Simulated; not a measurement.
GeS2

Input file:

```
crystal:
  lattice:
    - [3.48734955, 0.0, 0.0]
    - [0.0, 3.48734955, 0.0]
    - [0.0, 0.0, 11.38042621]
  atoms:
    - { symbol: Ge, position: [0.0, 0.0, 0.5] }
    - { symbol: Ge, position: [0.5, 0.5, 0.0] }
    - { symbol: S, position: [0.0, 0.5, 0.87654366] }
    - { symbol: S, position: [0.0, 0.5, 0.37654366] }
    - { symbol: S, position: [0.5, 0.0, 0.62345634] }
    - { symbol: S, position: [0.5, 0.0, 0.12345634] }
basis:
  ecutwfc: 420
kpoints:
  mp_grid: { grid: [8, 8, 4] }
hamiltonian:
  xc: pbesol
  dispersion: d3bj
scf:
  occupations: { method: gaussian, width: 0.02 }
output:
  forces: true
  stress: true
  eigenvalues: true
  write_density: true
  write_potential: true
  elf: true
  volumetric_format: npy
relax:
  adjacent_minimum: "off"
  f_tol: 0.01
  max_steps: 40
```

Launched as:

```sh
dft run input.yaml --threads 1 --pin off --max-ram 2560MiB --backend cpu --events-out ev --progress --plain --runs-dir out
```

Below, planes, directions and counts refer to the conventional cell (a = 3.49 Å, b = 3.49 Å, c = 11.38 Å, α = 90.00°, β = 90.00°, γ = 90.00°).

The fields are those of the relaxed geometry.

Space group P4₂/nmc; a structure from a database of computed crystals, not necessarily the ambient phase; computed pressure about −2 GPa in this cell.

Computed with DFT PBEsol+D3(BJ), scalar-relativistic, plane waves, PAW.

The density is the valence pseudo-density of a PAW calculation; it isn't the true density close to the nuclei.

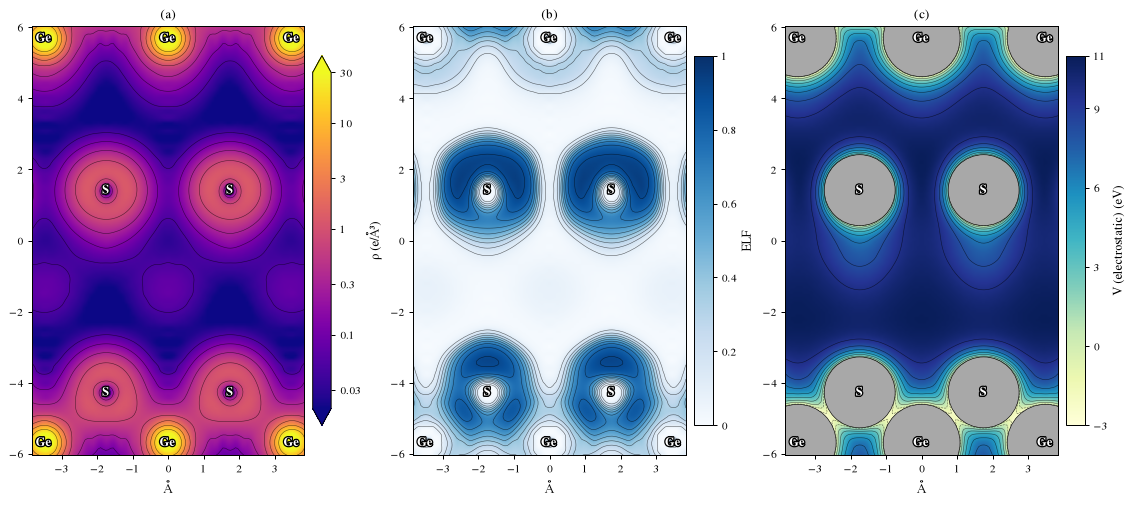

Figure 1. (a) valence pseudo-density; (b) electron localisation function; (c) electrostatic potential energy of an electron on the (100) plane of the conventional cell. Grey discs cover the atomic cores in the potential map.

Q: Interpret the plot.

A:
- Atoms in the plane: Ge and S.
- Ge–S (2.25 Å): the density is about 0.7 e/Å³ at the midpoint; the ELF peaks at about 0.85 in the valence shell of S, 0.9 Å from its nucleus, and is about 0.75 at the midpoint.
- Between the atoms the lowest density in this plane is 0.01 e/Å³.
- The ELF also peaks beside S, away from the bonds: lone-pair regions.
- Outside the cores the potential energy rises away from the atoms and is highest about 1.9 Å from the nearest atoms; its zero is arbitrary.

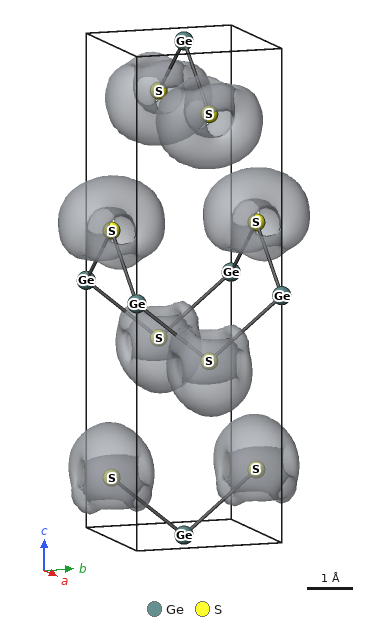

Figure 2. Isosurface of the ELF at 0.8 (grey), seen slightly off an axis. Core shells and regions of very low density are left out. Sticks mark near contacts.

Q: Where are the electrons localised?

A: The surface consists of four regions wrapped around S (the valence shell of each), counted in one cell of 6 atoms. Regions shared between cells count once.

Q: Metal or insulator at this level of theory?

A: It is gapped, with a Kohn–Sham gap of 1.00 eV on the k-point mesh, an upper bound to the gap of this method.

The PBEsol+D3(BJ) relaxation behind this (6 atoms in its input) took 32 s on one thread of Arm Neoverse V1, with a peak memory of 0.46 GiB. The host was shared, and the program was a development build.
